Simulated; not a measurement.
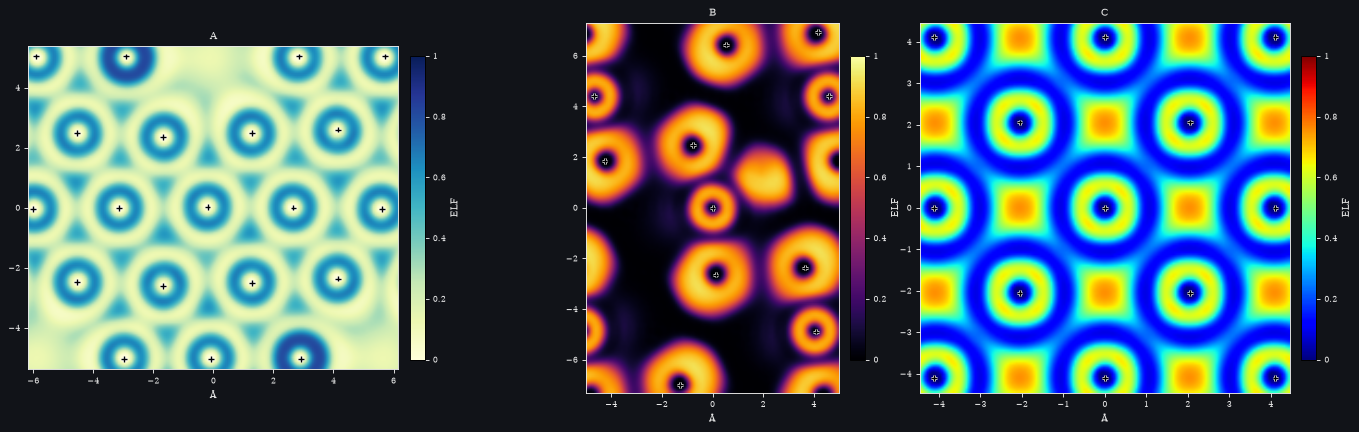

The electron localisation function of 3 systems, each on a plane through atoms (crosses mark nuclei in the plane).

Computed with DFT PBE, scalar-relativistic, plane waves, PAW.

System 1: ZrTi$_{14}$ (cell with a defect), the (111) plane of the calculation cell. Computed without spin polarisation.

```yaml
crystal:
  lattice:
    - [-4.11204, -4.11204, -4.11204]
    - [-4.11204, 4.11204, 4.11204]
    - [4.11204, 4.11204, -4.11204]
  atoms:
    - { symbol: Zr, position: [0.51479, 0.00000, 0.48521] }
    - { symbol: Ti, position: [0.25711, 0.00000, 0.74289] }
    - { symbol: Ti, position: [0.74327, 0.49842, 0.75515] }
    - { symbol: Ti, position: [0.75271, 0.25777, 0.00315] }
    - { symbol: Ti, position: [0.48396, 0.26107, 0.24095] }
    - { symbol: Ti, position: [0.25462, 0.25777, 0.50506] }
    - { symbol: Ti, position: [0.02012, 0.26107, 0.77711] }
    - { symbol: Ti, position: [0.00902, 0.00000, 0.99098] }
    - { symbol: Ti, position: [0.75905, 0.73893, 0.51604] }
    - { symbol: Ti, position: [0.49494, 0.74223, 0.74538] }
    - { symbol: Ti, position: [0.49279, 0.48977, 0.99697] }
    - { symbol: Ti, position: [0.24485, 0.50158, 0.25673] }
    - { symbol: Ti, position: [0.00303, 0.51023, 0.50721] }
    - { symbol: Ti, position: [0.22289, 0.73893, 0.97988] }
    - { symbol: Ti, position: [0.99685, 0.74223, 0.24729] }
```

System 2: Zr$_{9}$S$_{19}$ (cell charge −1, with a compensating background) (cell with a defect), the (101̄) plane of the calculation cell. The program warned that a starting moment wasn't kept; spin-polarised, but the moments vanished.

```
Zr S
1.0
     5.52781    3.19148    6.75791
    -5.52781    3.19148    6.75791
     0.00000   -6.38297    6.75791
Zr S
9 19
Direct
  0.98500 0.34346 0.65406
  0.00136 0.67307 0.32869
  0.34313 0.98536 0.65379
  0.02523 0.02553 0.01381
  0.33507 0.33548 0.33826
  0.66924 0.66950 0.66720
  0.33694 0.66897 0.00310
  0.67299 0.00185 0.32897
  0.66864 0.33736 0.00315
  0.48560 0.48586 0.81956
  0.49088 0.81253 0.47351
  0.83002 0.14965 0.82968
  0.48979 0.15474 0.14957
  0.81216 0.49112 0.47365
  0.14919 0.83048 0.82964
  0.83329 0.83385 0.14113
  0.15226 0.15276 0.47806
  0.15433 0.48985 0.14935
  0.18013 0.51822 0.51652
  0.19646 0.83756 0.19947
  0.51775 0.18061 0.51668
  0.20403 0.20439 0.80415
  0.51884 0.51928 0.18587
  0.85051 0.85062 0.51845
  0.51791 0.85426 0.84536
  0.83761 0.19692 0.19929
  0.85391 0.51851 0.84549
  0.18958 0.18828 0.03140
```

System 3: Ti, the (010) plane of the conventional cell. Space group Fm-3m; computed without spin polarisation.

Q: Which map belongs to which system?

A: Panel A is system 1, ZrTi$_{14}$: the plane holds Zr and Ti. Ti–Ti (2.75 Å): the ELF is about 0.20 at the midpoint (no shared electron pair shows on this line). Panel B is system 2, Zr$_{9}$S$_{19}$: the plane holds Zr and S. Zr–S (2.55 Å): the ELF peaks at about 0.85 in the valence shell of S, 0.8 Å from its nucleus, and is about 0.40 at the midpoint. Panel C is system 3, Ti: the plane holds Ti. Ti–Ti (2.91 Å): the ELF is about 0.25 at the midpoint (no localised pair shows between them).

Wall times: PBE cell relaxation, 13 s on one thread of AMD EPYC 7R43 (Zen 3); PBE relaxation (2 runs, 15 to 28 atoms), 75 s to 6.1 min each on 4 threads of Intel Xeon Platinum 8488C (Sapphire Rapids). Launch command of the longest: `dft run input.yaml --threads 4 --pin off --max-ram 10240MiB --backend cpu --events-out ev --progress --plain --runs-dir out`. This isn't a like-for-like benchmark. The hosts were shared, so the times are rough. The program was a development build.
